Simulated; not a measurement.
Single-point calculation, with input and output: TiAl2 (part 2 of 2)

TiAl2 (slab, 24 atoms in the cell); DFT PBE, scalar-relativistic, plane waves, PAW, no spin polarisation; cutoff 420 eV, 7×6×1 k-mesh, Gaussian smearing of 0.1 eV. The structure derives from an entry of the Crystallography Open Database. It belongs to a series of runs on one base structure; here: (1 1 1) slab cut from the bulk.

Geometry of the input (Å; fractional positions):
```
5.6154  0.0000  0.0000
-1.3775  6.2348  0.0000
0.0000  0.0000  25.0871
Ti 0.6945  0.7545  0.2990
Al 0.1866  0.7224  0.3008
Al 0.5342  0.1014  0.3365
Al 0.0342  0.1014  0.3365
Al 0.8819  0.4803  0.3721
Ti 0.3740  0.4483  0.3740
Ti 0.2287  0.8558  0.4080
Al 0.7208  0.8238  0.4098
Al 0.0685  0.2027  0.4455
Al 0.5685  0.2027  0.4455
Al 0.4161  0.5817  0.4811
Ti 0.9083  0.5496  0.4830
Ti 0.7629  0.9572  0.5170
Al 0.2551  0.9251  0.5189
Al 0.6027  0.3041  0.5545
Al 0.1027  0.3041  0.5545
Al 0.9504  0.6831  0.5902
Ti 0.4425  0.6510  0.5920
Ti 0.2972  0.0585  0.6260
Al 0.7893  0.0265  0.6279
Al 0.1370  0.4054  0.6635
Al 0.6370  0.4054  0.6635
Al 0.4846  0.7844  0.6992
Ti 0.9768  0.7524  0.7010
```

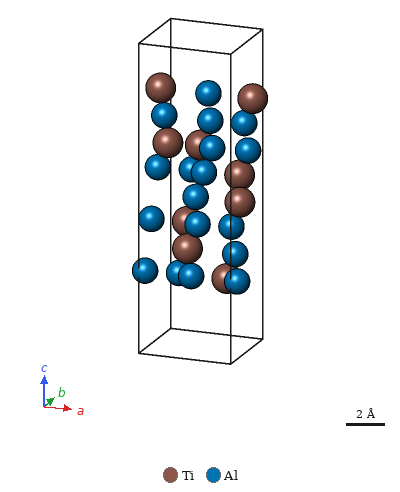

The structure as given in the input (spheres-only view of the cell of the calculation, with the vacuum cut short, seen slightly off an axis). An atom can appear more than once, as a periodic image.

## Log, continued
```
--- Forces (eV/Å), atoms counted from 1 ---
  atom   1  Ti    -0.15849575    -0.33959082     1.08234765
  atom   2  Al     0.27502991     0.06975437    -0.25968179
  atom   3  Al     0.28249601     0.17923071    -0.62060086
  atom   4  Al    -0.30294505     0.04522123    -0.63644948
  atom   5  Al    -0.03667655    -0.13282212    -0.38341728
  atom   6  Ti    -0.01769487     0.65733590     0.14881561
  atom   7  Ti    -0.01922286    -0.58286690     0.88926230
  atom   8  Al     0.06824756     0.05186262    -0.15129767
  atom   9  Al    -0.09063100    -0.00382265    -0.11386533
  atom  10  Al     0.06585283    -0.02194093    -0.11431351
  atom  11  Al     0.01889126     0.01641836     0.04326680
  atom  12  Ti    -0.00386666     0.12470414    -0.00649080
  atom  13  Ti     0.00386743    -0.12470523     0.00649221
  atom  14  Al    -0.01889296    -0.01642042    -0.04326637
  atom  15  Al     0.09063109     0.00382140     0.11386474
  atom  16  Al    -0.06585484     0.02194044     0.11431294
  atom  17  Al    -0.06824598    -0.05186226     0.15129864
  atom  18  Ti     0.01922129     0.58286990    -0.88926383
  atom  19  Ti     0.01769331    -0.65733761    -0.14881392
  atom  20  Al     0.03667701     0.13282122     0.38341754
  atom  21  Al    -0.28249729    -0.17923175     0.62060247
  atom  22  Al     0.30294834    -0.04522189     0.63645113
  atom  23  Al    -0.27502836    -0.06975296     0.25968374
  atom  24  Ti     0.15849673     0.33959050    -1.08234944
  max |Σ_I F_I| component: 5.49e-6 eV/Å
--- Stress (GPa, compression-positive) ---
       -1.513276      -0.253182      -0.146294
       -0.253182      -1.256371      -0.002414
       -0.146294      -0.002414       0.123967
  P = ⅓ Tr σ = -0.8819 GPa (-8.819 kbar)
--- Band table (eV; the first three rows and the last of 22) ---
  k-point 0: bands = ["-54.8609", "-54.8609", "-54.4329", "-54.4313", "-54.4140", "-54.4017", "-54.3925", "-54.3925", "-31.3690", "-31.3690", "-31.0739", "-31.0739", "-30.9623", "-30.9623", "-30.8001", "-30.7973", "-30.7873", "-30.7700", "-30.7537", "-30.7528", "-30.7475", "-30.7468", "-30.7394", "-30.7286", "-30.7173", "-30.6491", "-30.6490", "-30.6252", "-30.6179", "-30.5939", "-30.5865", "-30.5859", "-7.4156", "-6.5650", "-5.3808", "-3.9019", "-3.7007", "-3.5960", "-3.2160", "-3.0923", "-2.9246", "-2.7069", "-2.3993", "-2.2077", "-2.0694", "-1.9133", "-1.3818", "-1.0197", "-0.8173", "-0.7779", "-0.5876", "-0.3947", "-0.1219", "0.0417", "0.1679", "0.2551", "0.3034", "0.5883", "0.6638", "0.7642", "0.9887", "1.0396", "1.2847", "1.3661", "1.5524", "1.5888", "1.8429", "1.9040", "1.9735", "2.0678", "2.0988", "2.2130", "2.2330", "2.4508", "2.5280", "2.5769", "2.6125", "2.8359", "2.9996", "3.0524", "3.0618", "3.2536", "3.2597", "3.3366", "3.4240", "3.5048", "3.5575", "3.6076", "3.6169", "3.7258", "3.7661", "3.8307", "3.9581", "3.9725", "3.9989", "4.1455"]
  k-point 1: bands = ["-54.8609", "-54.8609", "-54.4328", "-54.4312", "-54.4138", "-54.4019", "-54.3926", "-54.3926", "-31.3690", "-31.3690", "-31.0739", "-31.0739", "-30.9623", "-30.9623", "-30.8001", "-30.7972", "-30.7869", "-30.7701", "-30.7533", "-30.7520", "-30.7486", "-30.7446", "-30.7386", "-30.7282", "-30.7172", "-30.6488", "-30.6486", "-30.6248", "-30.6170", "-30.5964", "-30.5884", "-30.5876", "-7.3170", "-6.4729", "-5.3121", "-4.6326", "-4.0425", "-3.6846", "-3.3214", "-2.9403", "-2.7301", "-2.5484", "-2.3246", "-1.9763", "-1.9350", "-1.6873", "-1.4720", "-1.0602", "-0.8532", "-0.6302", "-0.4541", "-0.3360", "-0.1288", "-0.0092", "0.1785", "0.2720", "0.4111", "0.5925", "0.7604", "0.7728", "0.9667", "1.0916", "1.2576", "1.3452", "1.5771", "1.6193", "1.7957", "1.8311", "1.9816", "2.0347", "2.0636", "2.2123", "2.3788", "2.4238", "2.4566", "2.5443", "2.6536", "2.7748", "2.9004", "2.9594", "3.0644", "3.1576", "3.1980", "3.3294", "3.4020", "3.4851", "3.6066", "3.6496", "3.6908", "3.7367", "3.8446", "3.8654", "3.9039", "3.9514", "3.9911", "4.1423"]
  k-point 2: bands = ["-54.8609", "-54.8609", "-54.4327", "-54.4311", "-54.4135", "-54.4022", "-54.3927", "-54.3927", "-31.3690", "-31.3690", "-31.0739", "-31.0739", "-30.9623", "-30.9623", "-30.8001", "-30.7970", "-30.7861", "-30.7705", "-30.7517", "-30.7510", "-30.7491", "-30.7424", "-30.7364", "-30.7273", "-30.7167", "-30.6481", "-30.6478", "-30.6238", "-30.6142", "-30.6021", "-30.5925", "-30.5918", "-7.0433", "-6.2353", "-5.4864", "-5.1285", "-4.6189", "-3.8668", "-3.5764", "-3.0766", "-2.6803", "-2.4592", "-2.0989", "-1.9645", "-1.5675", "-1.3811", "-1.1455", "-0.8828", "-0.7546", "-0.4718", "-0.3532", "-0.2427", "-0.1161", "0.1370", "0.2237", "0.3554", "0.5443", "0.6462", "0.7938", "0.8426", "1.0040", "1.1409", "1.2370", "1.3724", "1.4998", "1.5969", "1.6691", "1.7113", "1.8340", "1.9058", "2.0656", "2.1644", "2.2182", "2.3477", "2.4359", "2.5225", "2.6940", "2.7601", "2.8184", "2.9141", "2.9480", "3.0978", "3.2265", "3.3712", "3.4571", "3.5061", "3.6253", "3.6869", "3.7398", "3.7953", "3.8309", "3.9170", "3.9441", "4.0246", "4.0450", "4.1851"]
  k-point 21: bands = ["-54.8609", "-54.8609", "-54.4325", "-54.4313", "-54.4141", "-54.4018", "-54.3926", "-54.3925", "-31.3690", "-31.3690", "-31.0739", "-31.0739", "-30.9628", "-30.9628", "-30.8059", "-30.7966", "-30.7795", "-30.7723", "-30.7550", "-30.7540", "-30.7483", "-30.7434", "-30.7384", "-30.7284", "-30.7169", "-30.6488", "-30.6487", "-30.6244", "-30.6178", "-30.5963", "-30.5884", "-30.5877", "-6.5496", "-5.8100", "-5.6454", "-4.6808", "-4.3862", "-4.0292", "-3.7517", "-3.3583", "-3.2069", "-3.0517", "-2.5703", "-2.2403", "-1.9474", "-1.7286", "-1.7119", "-1.1800", "-1.0669", "-0.7906", "-0.4858", "-0.3441", "-0.1439", "0.1423", "0.3942", "0.4690", "0.6530", "0.8432", "0.8847", "0.9590", "1.0361", "1.2393", "1.3481", "1.4144", "1.5024", "1.5434", "1.6636", "1.8724", "1.9186", "1.9736", "2.1288", "2.1946", "2.3909", "2.5527", "2.7830", "2.8233", "2.9282", "3.0226", "3.1998", "3.2310", "3.2814", "3.3204", "3.4373", "3.4977", "3.6117", "3.6335", "3.6783", "3.7845", "3.8357", "3.9137", "3.9572", "3.9727", "4.0839", "4.1144", "4.2166", "4.3079"]
```

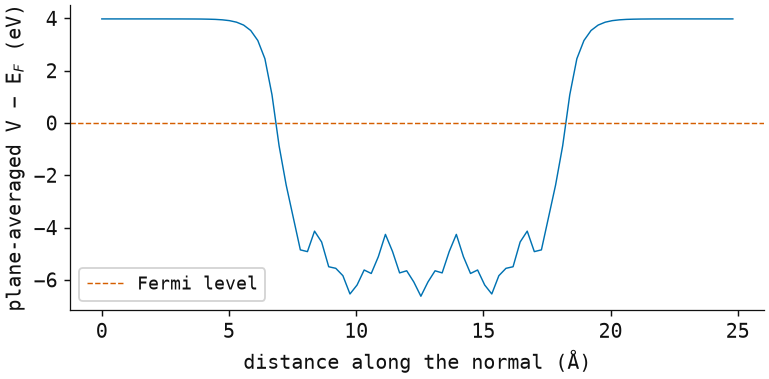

Plane average of the electrostatic potential energy of an electron across the cell, from the Fermi level. The vacuum level lies 3.98 eV above the Fermi level.

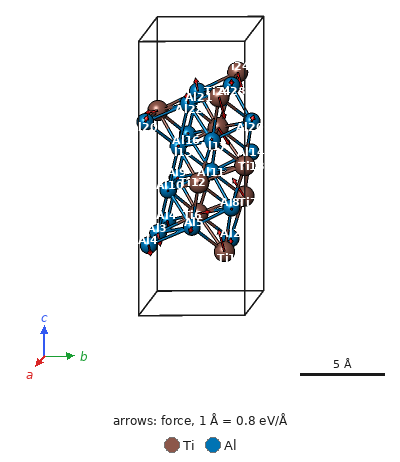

Forces on the atoms as red arrows (ball-and-stick view of the cell of the calculation, with the vacuum cut short, seen slightly off an axis; atoms are numbered from 1 in the order of the input); the smallest are left out. The largest act on Ti1, Ti24 (1.15 eV/Å); Ti7, Ti18 (1.06 eV/Å); Al3, Al4, Al21, Al22 (0.71 eV/Å); Ti6, Ti19 (0.67 eV/Å), among others. The geometry is not a stationary point of this energy.

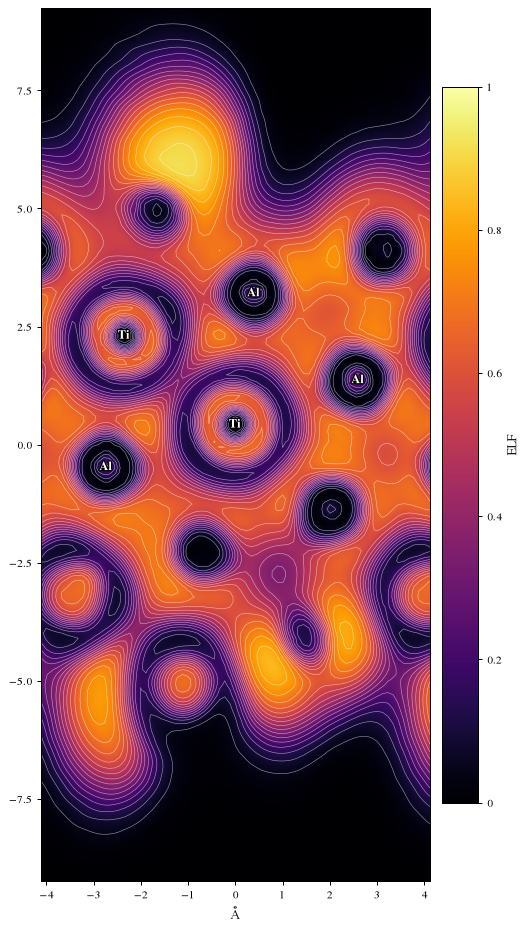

ELF on the (11̄0) plane of the calculation cell, a cut from vacuum to vacuum. Atoms in the plane: Al and Ti. Ti–Al (2.76 Å): the ELF is about 0.35 at the midpoint, as expected for nearly free electrons, as in a simple metal. Ti–Ti (3.01 Å): the ELF is about 0.35 at the midpoint, which marks metallic bonding. Ti–Al (2.82 Å): the ELF is about 0.35 at the midpoint, as expected for metallic bonding. Al–Al (2.88 Å): the ELF peaks at about 0.65 between the atoms. The strong features right at Ti lie inside the PAW spheres (semicore, d or f shells) and say nothing about bonding. The plotted fields are those of the smooth pseudo-waves, so they aren't physical inside the PAW spheres.

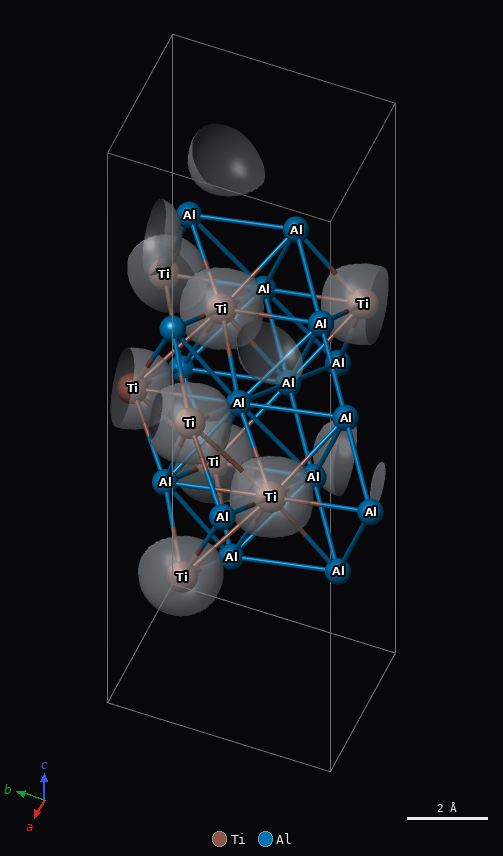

Isosurface of the valence pseudo-density at 0.3 e/Å³ (grey), seen at an oblique angle. Sticks mark near contacts. At this value the density breaks into separate islands; it holds about 55 % of the electrons treated as valence (semicore included). It is pinched off along the Al–Al (2.72 Å), Ti–Al (2.73 Å), Ti–Ti (3.01 Å) and Al–Al (2.81 Å) contacts. On the grid the lowest density along these lines, outside the cores, is 0.24 e/Å³ (Al–Al, 2.72 Å), 0.23 e/Å³ (Ti–Al, 2.73 Å), 0.2 e/Å³ (Ti–Ti, 3.01 Å) and 0.23 e/Å³ (Al–Al, 2.81 Å).

The PBE single point behind this (24 atoms in its input) took 3.4 min (wall time) on 2 threads of Arm Neoverse V2, with a peak memory of 2.1 GiB. The command was `dft run input.yaml --threads 2 --pin off --max-ram 5120MiB --backend cpu --events-out ev --progress --plain --runs-dir out`. The host was shared, so the time is rough. The program was a development build.
